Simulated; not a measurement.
Input file:

```
crystal:
  lattice:
    - [2.4986991939, 1.4426246522, 4.4835497685]
    - [-2.4986991939, 1.4426246522, 4.4835497685]
    - [0.0, -2.8852493044, 4.4835497685]
  atoms:
    - { symbol: Ga, position: [0.85558558, 0.85558558, 0.85558558] }
    - { symbol: Ga, position: [0.64441442, 0.64441442, 0.64441442] }
    - { symbol: Ga, position: [0.14441442, 0.14441442, 0.14441442] }
    - { symbol: Ga, position: [0.35558558, 0.35558558, 0.35558558] }
    - { symbol: O, position: [0.75, 0.44683282, 0.05316718] }
    - { symbol: O, position: [0.44683282, 0.05316718, 0.75] }
    - { symbol: O, position: [0.05316718, 0.75, 0.44683282] }
    - { symbol: O, position: [0.25, 0.55316718, 0.94683282] }
    - { symbol: O, position: [0.94683282, 0.25, 0.55316718] }
    - { symbol: O, position: [0.55316718, 0.94683282, 0.25] }
scf:
  occupations: { method: fixed }
output:
  forces: true
  stress: true
  eigenvalues: true
  write_density: true
  write_potential: true
  elf: true
  volumetric_format: npy
hamiltonian:
  xc: pbe
relax:
  f_tol: 0.001
  max_steps: 60
  cell: { stress_tol: 0.03 }
kpoints:
  mp_grid: { grid: [5, 5, 5] }
```

Run with:

```sh
dft run input.yaml --threads 8 --pin off --max-ram 24576MiB --backend cpu --events-out ev --progress --plain --runs-dir out
```

Below, planes, directions and counts refer to the conventional cell (a = 5.06 Å, b = 5.06 Å, c = 13.62 Å, α = 90.00°, β = 90.00°, γ = 120.00°).

The fields are those of the run's last geometry, not of the input's.

Space group R-3c; a cell that goes back to a database of computed crystals (as listed there, or changed since), not necessarily the ambient phase.

Computed with DFT PBE, scalar-relativistic, plane waves, PAW.

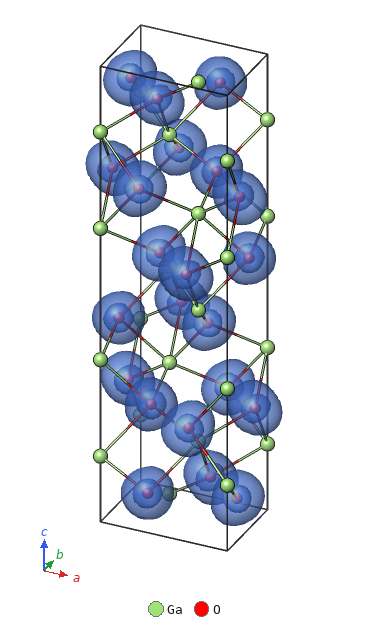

Ga₂O₃. Isosurface of the electron localisation function at 0.75 (blue), seen slightly off an axis. Core shells and regions of very low density are left out. Sticks mark near contacts.

In a PAW calculation such maps are meaningful between the atoms, not at the nuclei.

**Identify the bonds, lone pairs and shells in this picture.**

The surface consists of 18 regions wrapped around O (the valence shell of each), counted in one cell of 30 atoms. Any copies at cell faces, edges or corners count once. Along the contacts the grid gives the following. Ga–O (1.95 Å): the ELF peaks at about 0.85 in the valence shell of O, 0.6 Å from its nucleus, and is about 0.35 at the midpoint. Ga–O (2.10 Å): the ELF peaks at about 0.85 in the valence shell of O, 0.6 Å from its nucleus, and is about 0.25 at the midpoint (no shared electron pair shows on this line).

**Does the calculation give a band gap?**

It is gapped, with a Kohn–Sham gap of 2.4 eV on the k-point mesh (the band edges may lie off the mesh, which would make the gap smaller).

Cost: the PBE cell relaxation behind this (10 atoms in its input) took 10 s on 8 threads of AMD EPYC 7R13 (Zen 3), with a peak memory of 0.67 GiB. The host was shared, so the time is rough. The program was a development build.
